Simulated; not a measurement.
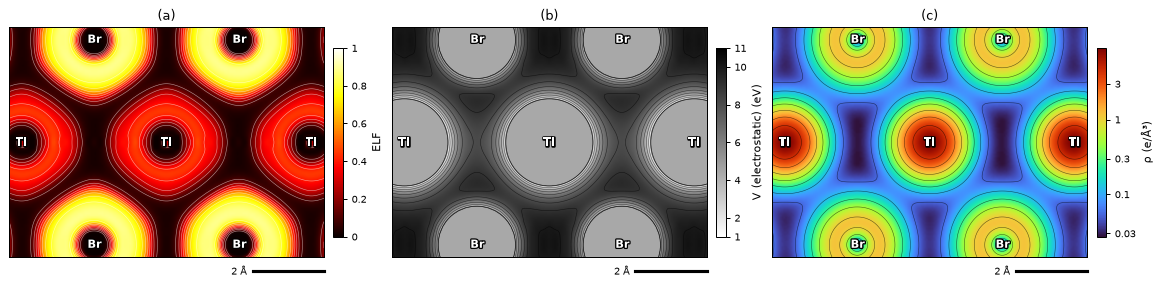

Figure. TlBr. (a) ELF; (b) electrostatic potential (local pseudopotential plus Hartree) felt by an electron; (c) valence electron density on the (11̄0) plane of the conventional cell. Grey discs cover the atomic cores in the potential map.

Space group Pm-3m.

These are results of an electronic-structure code, Kohn-Sham DFT of a periodic cell, r2SCAN, built-in PAW, not measurements.

The density is the valence pseudo-density of a PAW calculation; it isn't the true density close to the nuclei.

**Interpret the plot.**

The section cuts through Tl and Br sites.
Tl–Br (3.51 Å): ρ at the midpoint is about 0.08 e/Å³; the ELF is about 0.10 at the midpoint: no shared electron pair shows on this line.
Between the atoms the lowest density in this plane is 0.03 e/Å³.
Outside the cores the potential energy rises away from the atoms and is highest about 1.9 Å from the nearest atoms; its zero is arbitrary.

**Does the calculation make it a metal, or give it a gap?**

It is gapped, with a Kohn–Sham gap of 2.8 eV on the k-point mesh (the band edges may lie off the mesh, which would make the gap smaller).

The r2SCAN single point behind this (2 atoms in its input) needed 1.4 s of wall time on 2 threads of Intel Xeon Platinum 8488C (Sapphire Rapids), with a peak memory of 0.5 GiB. The host was shared, so the time is rough. The program was a development build.
